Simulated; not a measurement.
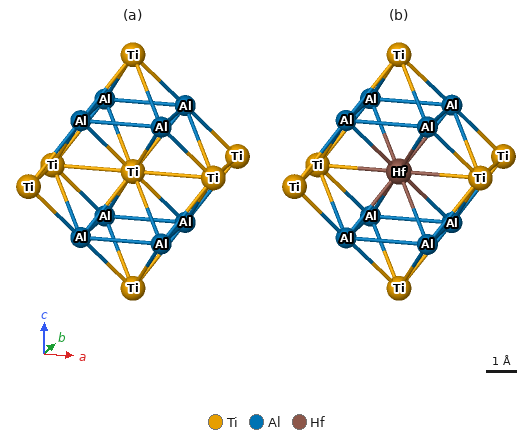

Left: perfect TiAl. Right: the same region with one point defect, after relaxing the atoms in a supercell of 16 sites. A ball-and-stick model of the atoms within 4.6 Å of one point, in a slice 5.0 Å thick across the line of sight, seen slightly off an axis.

Level of theory: DFT PBE, scalar-relativistic, plane waves, PAW. Settings: plane-wave cutoff 420 eV; k-point mesh 5 × 5 × 5; occupations gaussian; smearing width 0.1 eV; no spin polarisation. The cell is small and the k-mesh coarse, so the numbers are rough. The axes drawn are those of the host's conventional cell.

**Which defect is it?**

A titanium atom is replaced by hafnium.

The charge state of the cell is 0.

**What does the relaxation do around it?**

In the host the Ti atom has 4 Ti at 2.82 Å, 8 Al at 2.85 Å; the Hf atom ends with 4 Ti at 2.86 Å, 8 Al at 2.88 Å. Of the host's atoms, a titanium atom moves furthest from its site, by 0.03 Å. Relaxing the atoms from the host's sites lowers the energy by 0.06 eV. At a tolerance of 0.02 Å the relaxed supercell has space group I4/mmm.

Wall times with 16 atoms in the input, where recorded: PBE single point, 15 s; PBE relaxation, 62 s. They ran on 4 threads of Intel Xeon at 2.5 GHz (Skylake/Cascade Lake). The times give a sense of scale, and aren't a controlled comparison. The machines were shared with other jobs. The program was a development build.
